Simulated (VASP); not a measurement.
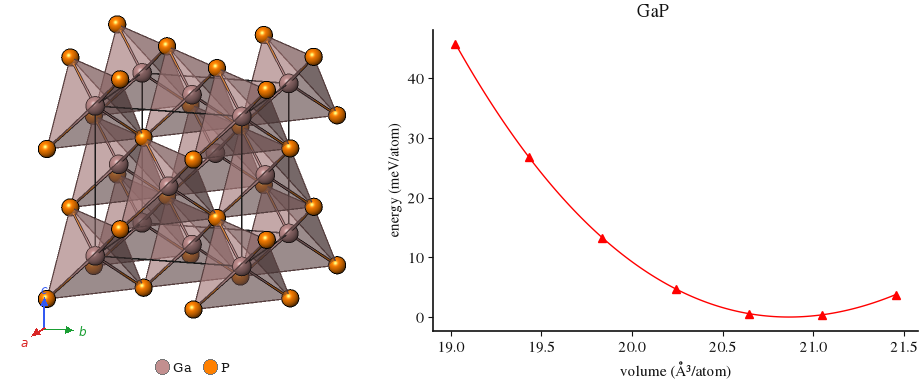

Plotted: energy against volume for GaP, space group F-43m (No. 216). The conventional cell is drawn beside the plot.

Cell as given: a = 3.854 Å, b = 3.854 Å, c = 3.854 Å, α = 60.00°, β = 60.00°, γ = 60.00°; 2 atoms.

Method: plane-wave DFT, no spin polarisation; energies at scaled volumes of the given cell, shape and fractions fixed, counted from the fit's minimum, third-order Birch-Murnaghan fit (VASP 6.6.1). Level: PBE.

k mesh 8×8×8; occupations Fermi–Dirac; smearing width 0.05 eV; potentials VASP PAW PBE potentials, recommended; wave cutoff 520 eV.

This calculation gives: equilibrium volume 20.87 Å³/atom and bulk modulus 76.4 GPa.

Now P is replaced by Sb on all its sites, which gives GaSb in the same structure. How do these quantities change?

The equilibrium volume rises from 20.87 to 30.05 Å³/atom (+44 %) and the bulk modulus falls from 76.4 to 44.3 GPa (−42 %).

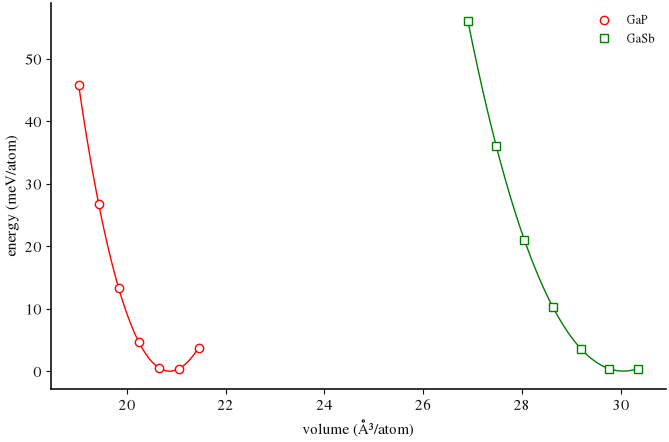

The two results together.

V0 and the bulk modulus come from third-order Birch–Murnaghan fits.

Wall times with 2 atoms in the input: PBE single point (2 runs), 10 to 13 s each; PBE equation of state (14 runs), 12 s to 1.8 min each. They ran on one MPI rank of AMD EPYC 9R45 (Zen 5) or Intel Xeon 6975P-C (Granite Rapids). Launch command: `mpirun -np 1 vasp_std > vasp.out`. This isn't a like-for-like benchmark. The hosts were shared with other jobs.
